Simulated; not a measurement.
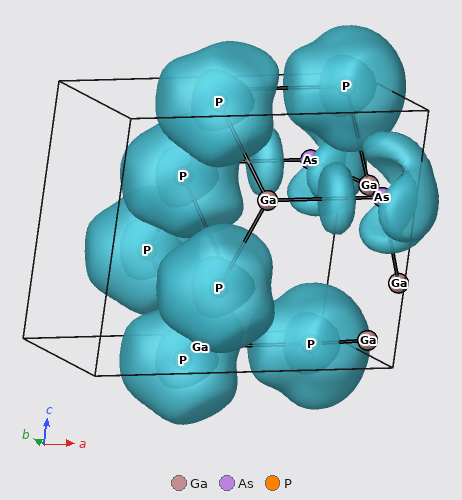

*Ga₆AsP₄ (distorted or defective cell). Isosurface of the ELF at 0.65 (cyan), seen slightly off an axis. Core shells and regions of very low density are left out. Sticks mark near contacts.*

Computed without spin polarisation.

The calculation used DFT PBE, scalar-relativistic, plane waves, PAW.

In a PAW calculation such maps are meaningful between the atoms, not at the nuclei.

Question: What do the ELF domains correspond to?

Answer: At this value the surface marks out one region between bonded As–Ga atoms, one region on As in which the atom's valence shell and bonds are merged and four regions on P in which the atom's valence shell and bonds are merged, counted in one cell of 11 atoms. Regions shared between cells count once. Profiles from the grid: Ga–P (2.34 Å): the ELF peaks at about 0.90 in the valence shell of P, 0.8 Å from its nucleus, and is about 0.75 at the midpoint. Ga–As (2.46 Å): the ELF peaks at about 0.80 between the atoms.

A run of the PBE relaxation behind this (11 atoms in its input) took 19 s of wall time on 4 threads of Intel Xeon 6975P-C (Granite Rapids), with a peak memory of 0.74 GiB. The host was shared, and the program was a development build.
